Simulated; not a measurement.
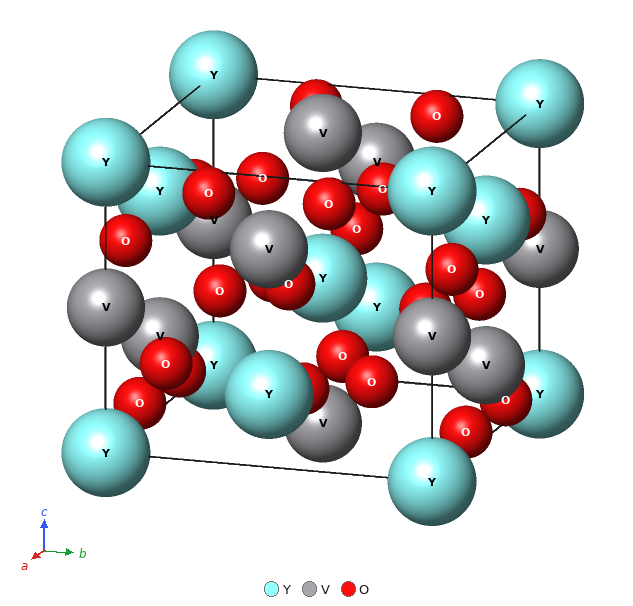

Shown here is a spheres-only view of the crystal, taken slightly off an axis. The frame is the conventional unit cell; atoms at its boundary are shown with their periodic copies.

YVO$_{4}$, space group I4_1/amd (No. 141), a = 7.11 Å, b = 7.11 Å, c = 6.24 Å, α = 90.00°, β = 90.00°, γ = 90.00°.

Run with DFT PBEsol, scalar-relativistic, plane waves, PAW and these settings: plane waves up to 420 eV, k-points about 0.50 Å⁻¹ apart, Gaussian smearing of 0.02 eV, no spin polarisation.

Question: Does it come out as a metal, or with a gap?

Answer: An insulator at this level, with a gap of 3.49 eV on the k-mesh (the true edges may lie between mesh points, so the gap can be somewhat smaller).

Question: Would the cell expand or shrink if it could?

Answer: The computed pressure is 0.0 GPa, close to zero.

The cell started as a structure listed in the Materials Project. Earlier steps of the study may have refined or changed the cell and positions. A calculation with the program used it as input.

Cost: the PBEsol single point behind this (24 atoms in its input) needed 1.2 s of wall time on 8 threads of Arm Neoverse V1, with a peak memory of 0.58 GiB. The host was shared, so the time is rough. The program was a development build.
